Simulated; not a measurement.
```cif
data_structure
_symmetry_space_group_name_H-M 'P 1'
_symmetry_Int_Tables_number 1
_cell_length_a 4.6333
_cell_length_b 4.6333
_cell_length_c 7.6024
_cell_angle_alpha 90.000
_cell_angle_beta 90.000
_cell_angle_gamma 120.000
_cell_volume 141.34
loop_
_atom_site_label
_atom_site_type_symbol
_atom_site_fract_x
_atom_site_fract_y
_atom_site_fract_z
_atom_site_occupancy
Cd1 Cd 0.33333 0.66667 0.00036 1
Cd2 Cd 0.66667 0.33333 0.50036 1
Te1 Te 0.33333 0.66667 0.37464 1
Te2 Te 0.66667 0.33333 0.87464 1
```

Space group P6_3mc. This isn't the usual form at ambient conditions. The cell comes from a database of computed structures, not from a measurement.

Method: DFT PBE, scalar-relativistic, plane waves, PAW.

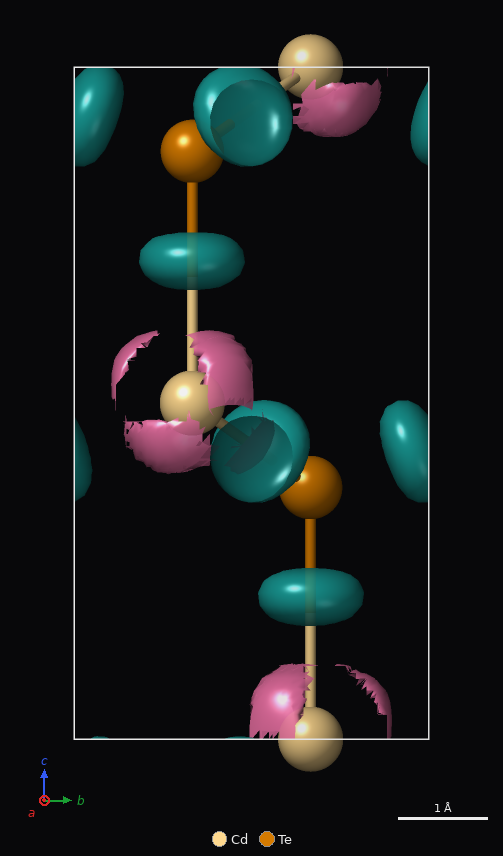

CdTe. Deformation density (self-consistent density less superposed neutral spherical atoms): teal surfaces at +0.04 and pink ones at −0.04 e/Å³, in the conventional cell seen along the a axis (the regions close to the nuclei are left out). Cores are masked to 0.9 Å (Cd) and 0.9 Å (Te).

In a PAW calculation such maps are meaningful between the atoms, not at the nuclei.

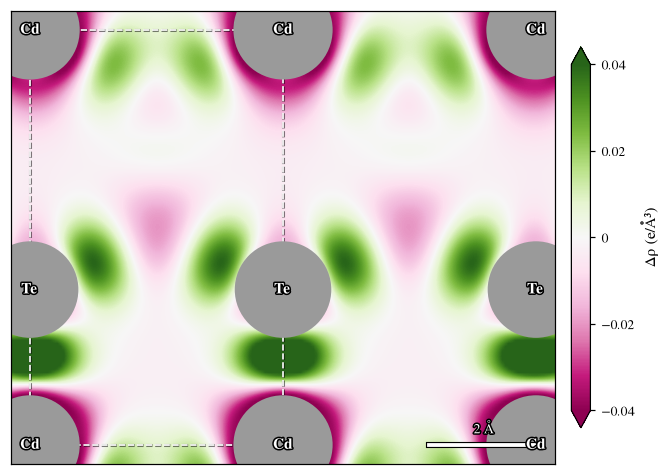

Second picture: a map on the (100) plane of the conventional cell, with grey discs over the atomic cores.

Question: What does the deformation density say about the bonding?

Answer: Cd–Te (2.84 Å): Δρ is +0.06 e/Å³ at the midpoint.
- Over the whole cell, outside the masked cores, the largest gain, 0.07 e/Å³, lies 1.3 Å from a tellurium nucleus and 1.6 Å from a cadmium one, and the largest loss lies at the edge of the masked core of Cd.
- In all about 0.19 e an atom is rearranged against the free atoms.
- Bader charges: Cd +0.52 and Te −0.52 e.

Question: Does the calculation give a gap?

Answer: It is gapped, with a Kohn–Sham gap of 0.69 eV on the k-point mesh.

The run took 44 s on 2 threads of Arm Neoverse N1, with other jobs on the host, peak memory 0.54 GiB.
